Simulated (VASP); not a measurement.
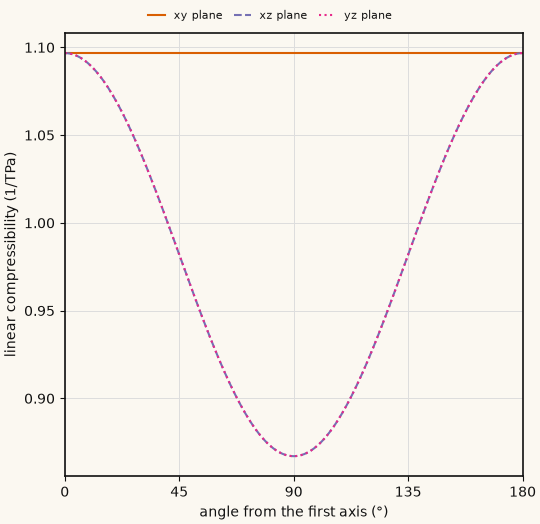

The plot gives the computed linear compressibility under hydrostatic pressure as a function of direction in the xy, xz and yz planes for TaN, space group P6_3/mmc (No. 194).

The given structure:
```
CELL_PARAMETERS angstrom
2.91587 0.00000 0.00000
-1.45794 2.52522 0.00000
0.00000 0.00000 5.92850
ATOMIC_POSITIONS crystal
Ta 0.00000 0.00000 0.50000
Ta 0.00000 0.00000 0.00000
N 0.33333 0.66667 0.25000
N 0.66667 0.33333 0.75000
```

How it was computed, with VASP 6.6.1: plane-wave DFT, no spin polarisation; elastic constants in Voigt order on the axes of the given cell. Level: PBE.

- k mesh: 7×7×4
- occupations: Fermi–Dirac
- smearing width: 0.05 eV
- potentials: VASP PAW PBE potentials, recommended
- wave cutoff: 600 eV
- read at: relaxed cell

The cell shown is the relaxed one, at which the result was read.

> How much does each axis shrink under pressure?

The linear compressibility is 1.1, 1.1 and 0.867 1/TPa along x, y and z.

The PBE elastic-constant run behind this (4 atoms in its input) took 12 min of wall time on one MPI rank of AMD EPYC 9R45 (Zen 5). Command: `mpirun -np 1 vasp_std > vasp.out`. The host was shared with other jobs.
